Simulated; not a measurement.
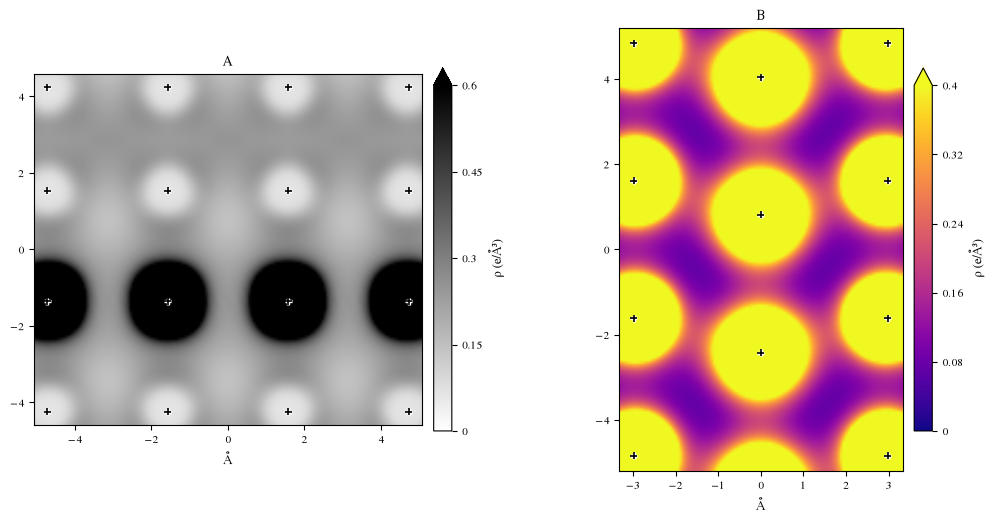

The valence electron density of 2 systems, each on a plane through atoms (crosses mark nuclei in the plane).

All numbers below come from DFT PBE, scalar-relativistic, plane waves, PAW.

System 1: InSb, the (100) plane of the conventional cell. Space group Pmmn; a cell that goes back to a database of computed crystals (as listed there, or changed since), not necessarily the ambient phase.

System 2: Al2Ru, the (100) plane of the conventional cell. Space group I4/mmm; a cell that goes back to a database of computed crystals (as listed there, or changed since), not necessarily the ambient phase; computed without spin polarisation.

```
CELL_PARAMETERS angstrom
3.14971 0.00000 0.00000
0.00000 1.09732 2.95239
0.00000 -7.94356 2.95239
ATOMIC_POSITIONS crystal
Al 0.00000 0.00000 0.65936
Al 0.50000 0.50000 0.15936
Al 0.50000 0.50000 0.84064
Al 0.00000 0.00000 0.34064
Ru 0.50000 0.50000 0.50000
Ru 0.00000 0.00000 0.00000
```

Q: Which map belongs to which system?

A: Panel A is system 2, Al2Ru: the plane holds Al and Ru. Al–Al (2.70 Å): ρ is about 0.23 e/Å³ halfway. Panel B is system 1, InSb: the plane holds In and Sb. In–Sb (3.08 Å): ρ at the midpoint is about 0.23 e/Å³.

Wall times: PBE single point (3 atoms), 46 s on one thread of Intel Xeon at 2.5 GHz (Skylake/Cascade Lake); PBE cell relaxation (4 atoms), 1.9 min on 2 threads of AMD EPYC 7R43 (Zen 3). The times give a sense of scale, and aren't a controlled comparison. The hosts were shared, and the program was a development build.
